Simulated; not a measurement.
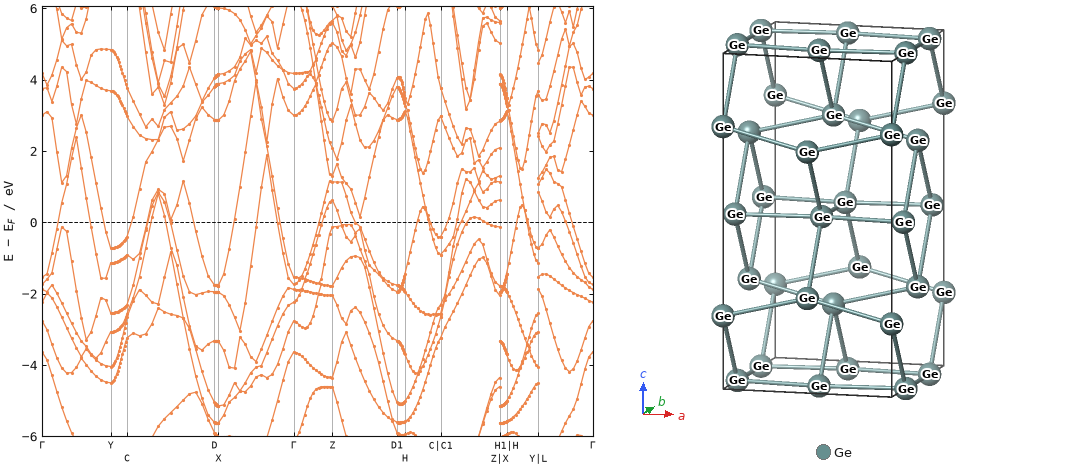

Band structure, beside the structure. Energies are counted from the Fermi level.

System: Ge, space group Fmmm, 4 atoms in the primitive cell.

Space group Fmmm (No. 69). a = 5.261 Å, b = 5.771 Å, c = 10.231 Å, α = 90.00°, β = 90.00°, γ = 90.00°
```tsv
atom	site	symmetry	x	y	z
Ge	8h	m2m	0.5000	0.2265	0.0000
Ge	8i	mm2	0.0000	0.0000	0.2181
```

Method: RPBE, built-in PAW, no spin polarisation, no spin-orbit coupling, 5×5×5 k mesh, 420 eV cutoff, Fermi-Dirac smearing of 0.05 eV.

Q: Does this material conduct, going by its bands?

A: A metal: bands cross the Fermi level along this path.

Q: Which levels at Γ lie nearest to the Fermi level?

A: At Γ the nearest levels lie 1.54 eV below and 3.01 eV above the Fermi level.

The PAW data sets were made with another functional. The k mesh is thin for a metal, so its Fermi level is uncertain. This isn't the form of Ge at room conditions, which is diamond. Bands are joined in order of energy, so crossings between the computed points show as kinks or gaps. In reduced coordinates of the cell that was run, Y is (0.5, 0, 0.5), C is (0.5, 0.108, 0.608), D is (0.029, 0.5, 0.529), X is (0, 0.5, 0.5), Z is (0.5, 0.5, 0), D1 is (0.971, 0.5, 0.471), H is (0.91, 0.41, 0.5), C1 is (0.5, 0.892, 0.392), H1 is (0.09, 0.59, 0.5) and L is (0.5, 0.5, 0.5).

Cost: the RPBE band structure behind this (4 atoms in its input) took 9.4 s on 2 threads of Arm Neoverse V1, with a peak memory of 0.48 GiB. The command was `dft run input.yaml --threads 2 --pin off --max-ram 5632MiB --backend cpu --events-out ev --progress --plain --runs-dir out`. The host was shared with other jobs. The program was a development build.
